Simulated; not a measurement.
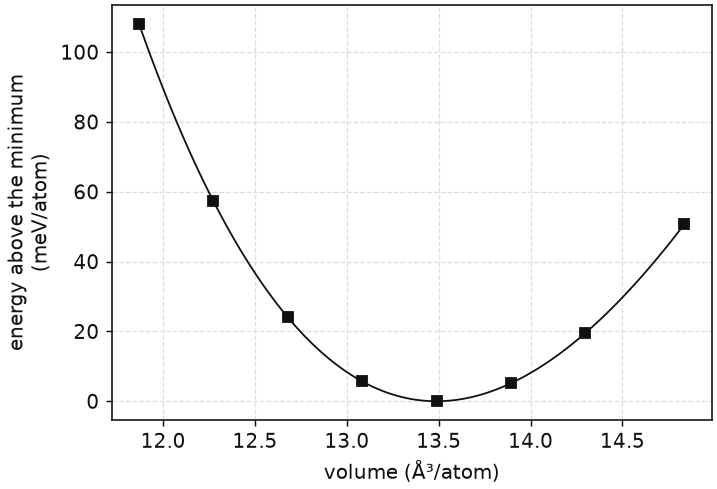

The picture above shows the energy above the minimum against volume for Al₃Ni₂, space group P-3m1 (No. 164).

Structure:
```yaml
crystal:
  lattice:
    - [4.00314, 0.00000, 0.00000]
    - [-2.00157, 3.46682, 0.00000]
    - [0.00000, 0.00000, 4.85946]
  atoms:
    - { symbol: Al, position: [0.00000, 0.00000, 0.00000] }
    - { symbol: Al, position: [0.33333, 0.66667, 0.64778] }
    - { symbol: Al, position: [0.66667, 0.33333, 0.35222] }
    - { symbol: Ni, position: [0.33333, 0.66667, 0.14557] }
    - { symbol: Ni, position: [0.66667, 0.33333, 0.85443] }
```

Computed with an electronic-structure code: third-order Birch-Murnaghan fit to density functional energies at scaled volumes of the given relaxed cell, shape and atoms relaxed at each volume; energies count from the fitted minimum; plane waves with PAW datasets, Γ-centred k mesh. Level: PBEsol, no spin polarisation.

| setting | value |
| --- | --- |
| wave cutoff | 420 eV |
| k mesh | 12×12×8 |
| occupations | Gaussian |
| smearing width | 0.1 eV |

From this curve and the settings, what does the calculation give for the pressure at the same points?

The pressure falls from 23.93 GPa at volume 11.870 Å³/atom to −11.05 GPa at 14.837 Å³/atom, and changes sign near 13.49 Å³/atom.

```csv
volume (Å³/atom),pressure (GPa)
11.870,23.93
12.274,16.45
12.679,10.07
13.083,4.63
13.488,0.00
13.893,-3.96
14.297,-7.33
14.837,-11.05
```

Keep in mind: no spin polarisation, a magnetic state may lie lower.

Wall time of the runs with 5 atoms in the input, where recorded: PBEsol cell relaxation, 57 s; PBEsol fixed-volume relaxation (7 runs), 50 to 70 s each. They ran on one thread of Arm Neoverse V2. Launch command: `dft run input.yaml --threads 1 --pin off --max-ram 2560MiB --backend cpu --events-out ev --progress --plain --runs-dir out`. Each time covers all that its run computed. The hosts were shared, so the times are rough. The program was a development build.
